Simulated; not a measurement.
## Electronic structure of InN in real space

The calculation's input:

```
crystal:
  lattice:
    - [0.0, 2.5026957437, 2.5026957437]
    - [2.5026957437, 0.0, 2.5026957437]
    - [2.5026957437, 2.5026957437, 0.0]
  atoms:
    - { symbol: In, position: [0.0, 0.0, 0.0] }
    - { symbol: "N", position: [0.25, 0.25, 0.25] }
basis:
  ecutwfc: 500
kpoints:
  mp_grid: { grid: [14, 14, 14] }
hamiltonian:
  xc: r2scan
scf:
  occupations: { method: gaussian, width: 0.1 }
output:
  forces: true
  stress: true
  eigenvalues: true
  populations: true
  write_density: true
  write_potential: true
  elf: true
  volumetric_format: npy
```

Command:

```sh
dft run input.yaml --threads 1 --pin off --max-ram 3584MiB --backend cpu --events-out ev --progress --plain --runs-dir out
```

Below, planes, directions and counts refer to the conventional cell (a = 5.01 Å, b = 5.01 Å, c = 5.01 Å, α = 90.00°, β = 90.00°, γ = 90.00°).

Space group F-43m; a structure from a database of computed crystals, not necessarily the ambient phase.

These are results of DFT r2SCAN, scalar-relativistic, plane waves, PAW, not measurements.

The density is the valence pseudo-density of a PAW calculation; it isn't the true density close to the nuclei.

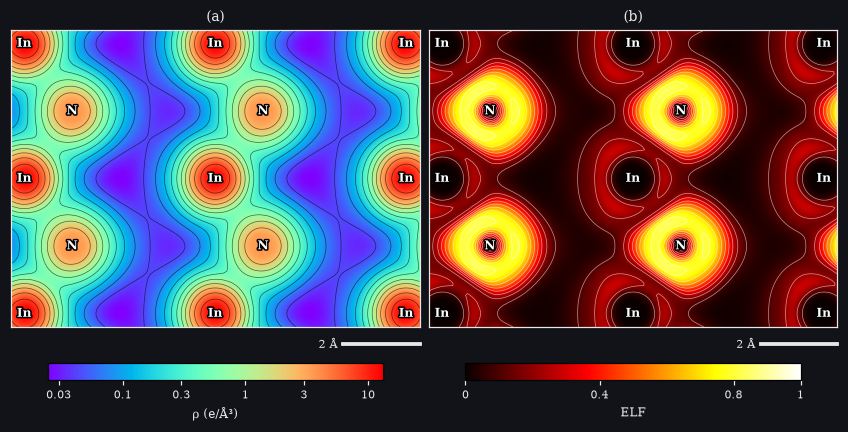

Figure 1. (a) valence pseudo-density; (b) electron localisation function on the (110) plane of the conventional cell.

Read the bonding off the picture.

- The section cuts through In and N sites.
- In–N (2.17 Å): ρ is about 0.57 e/Å³ halfway; the ELF peaks at about 0.85 in the valence shell of N, 0.7 Å from its nucleus, and is about 0.25 at the midpoint (no localised pair shows between them).
- Between the atoms the lowest density in this plane is 0.02 e/Å³.

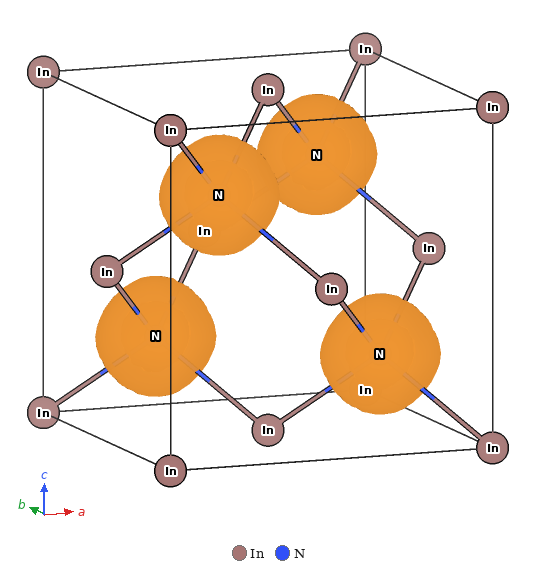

Figure 2. Isosurface of the electron localisation function at 0.75 (orange), seen slightly off an axis. Only the valence region is drawn (cores and ρ < 0.01 e/Å³ removed). Sticks mark near contacts.

Identify the bonds, lone pairs and shells in this picture.

The ELF exceeds this value in four regions wrapped around N (the valence shell of each), counted in one cell of 8 atoms. Regions shared between cells count once.

Metal or insulator at this level of theory?

It is gapless in this calculation (a metal or semimetal).

Run time: the r2SCAN single point behind this (2 atoms in its input) took 13 s (wall time) on one thread of Arm Neoverse V2, with a peak memory of 0.43 GiB. The host was shared, so the time is rough. The program was a development build.
